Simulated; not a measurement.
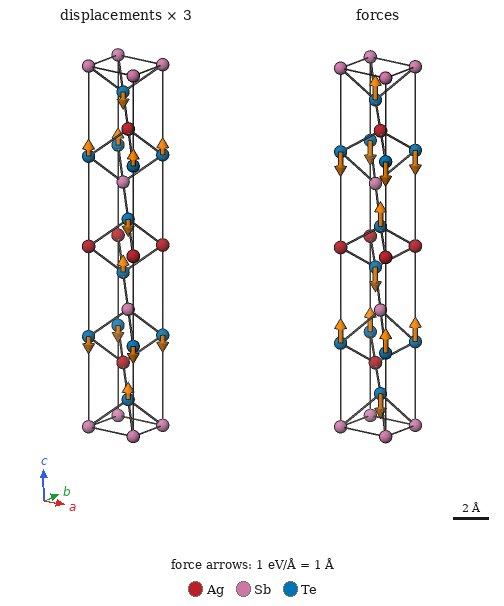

Left: a symmetric starting cell of AgSbTe$_{2}$, with orange arrows for the displacements applied to it (without the part that the change of the cell carries along). Right: the displaced structure with the computed forces. Besides, the cell is strained by −0.6 % along c and +0.9 % across it (volume +1.3 %). A ball-and-stick model of the conventional cell (3 times the calculation's cell), seen slightly off an axis. Lengths and directions refer to the drawn axes.

Level of theory: DFT PBE, scalar-relativistic, plane waves, PAW. Settings: plane-wave cutoff 420 eV; k-point mesh 12 × 12 × 12; occupations gaussian; smearing width 0.1 eV; no spin polarisation.

Describe the distortion and the response.

The Te atoms are displaced by 0.35 Å relative to the cell. No relaxation follows. The starting cell wasn't computed here and needn't be at equilibrium, so the pressure needn't be due to the change alone. Some distances before and after: Sb–Te 3.034 → 3.260 Å, Ag–Te 3.033 → 2.860 Å. The space group stays R-3m (No. 166). The pressure is 0.7 GPa (not all of it need come from the change, since the unchanged cell can be under pressure at this level too). The principal stresses (compression positive) are −0.8 GPa along c and 1.5 GPa across it. The largest forces, 1.5 eV/Å, act on 2 Te atoms of the calculation's cell. The forces point straight back along the displacements (cosine −1.00).

The PBE single point behind this (4 atoms in its input) took 96 s on one thread (processor not recorded). The program was a development build.
